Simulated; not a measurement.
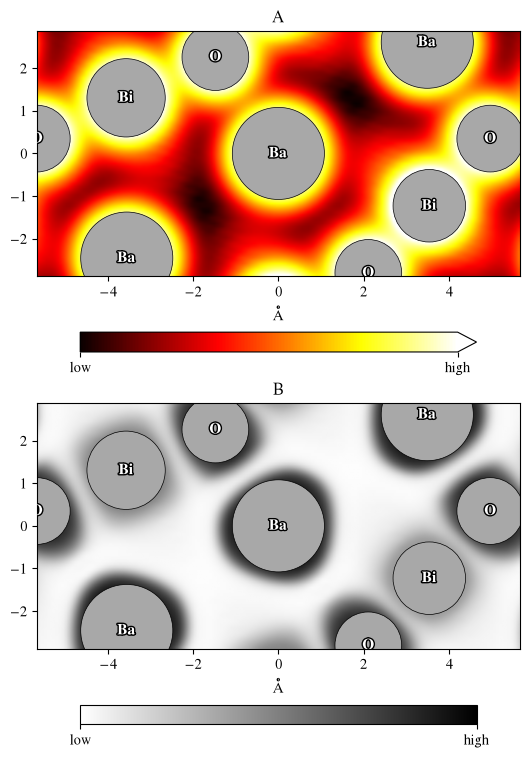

BaBiO$_{3}$: 2 fields on the (010) plane of the conventional cell, with unlabelled colour scales. Grey discs cover the atomic cores.

Space group C2/m.

Computed with an electronic-structure code, DFT r2SCAN, scalar-relativistic, plane waves, PAW.

The panels show electron localisation function and valence pseudo-density in some order. Assign them.

Answer. Panel A: valence pseudo-density. Panel B: electron localisation function. From the grid: Bi–O (2.13 Å): ρ at the midpoint is about 0.7 e/Å³; the ELF peaks at about 0.75 in the valence shell of O, 0.6 Å from its nucleus, and drops to about 0.25 between the two atoms: no localised pair shows between them. Ba–O (2.70 Å): ρ at the midpoint is about 0.25 e/Å³; the ELF is about 0.15 at the midpoint (a closed-shell, largely ionic contact).

Cost: the r2SCAN cell relaxation behind this (10 atoms in its input) took 6.2 min on 2 threads of Intel Xeon Platinum 8488C (Sapphire Rapids), with a peak memory of 1.8 GiB. The host was shared with other jobs. The program was a development build.
